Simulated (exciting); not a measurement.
```cif
data_structure
_symmetry_space_group_name_H-M 'P 1'
_symmetry_Int_Tables_number 1
_cell_length_a 3.2530
_cell_length_b 3.2530
_cell_length_c 3.2530
_cell_angle_alpha 90.000
_cell_angle_beta 90.000
_cell_angle_gamma 90.000
_cell_volume 34.42
loop_
_atom_site_label
_atom_site_type_symbol
_atom_site_fract_x
_atom_site_fract_y
_atom_site_fract_z
_atom_site_occupancy
Ru1 Ru 0.00000 0.00000 0.00000 1
Zr1 Zr 0.50000 0.50000 0.50000 1
```

Space group Pm-3m.

Method: Kohn-Sham DFT of a periodic cell, PBEsol, all-electron LAPW+lo, shipped species files (exciting).

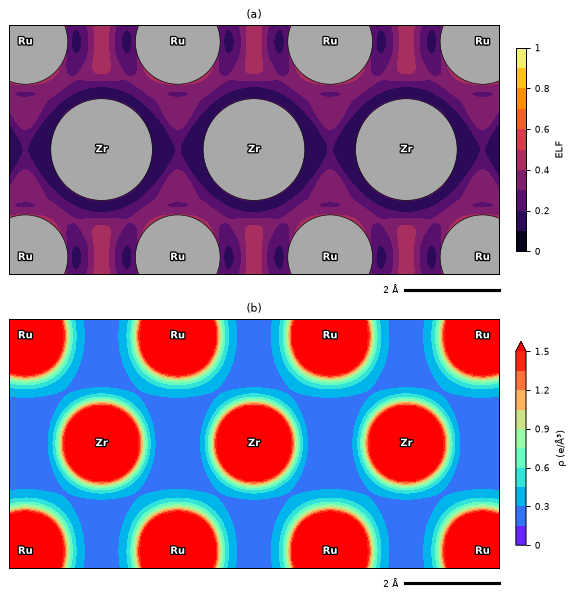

ZrRu. (a) electron localisation function; (b) electron density on the (11̄0) plane of the conventional cell. Grey discs cover the atomic cores in the ELF map.

The calculation treats all electrons.

### Read the bonding off the picture.

The plane passes through Ru and Zr nuclei. Zr–Ru (2.82 Å): ρ at the midpoint is about 0.3 e/Å³; the ELF is about 0.25 at the midpoint (no localised pair shows between them). Between the atoms the lowest density in this plane is 0.17 e/Å³.

The PBEsol single point behind this (2 atoms in its input) took 86 s (wall time) on one thread of Arm Neoverse V2. The command was `OMP_NUM_THREADS=1 exciting_smp`. The host was shared with other jobs.
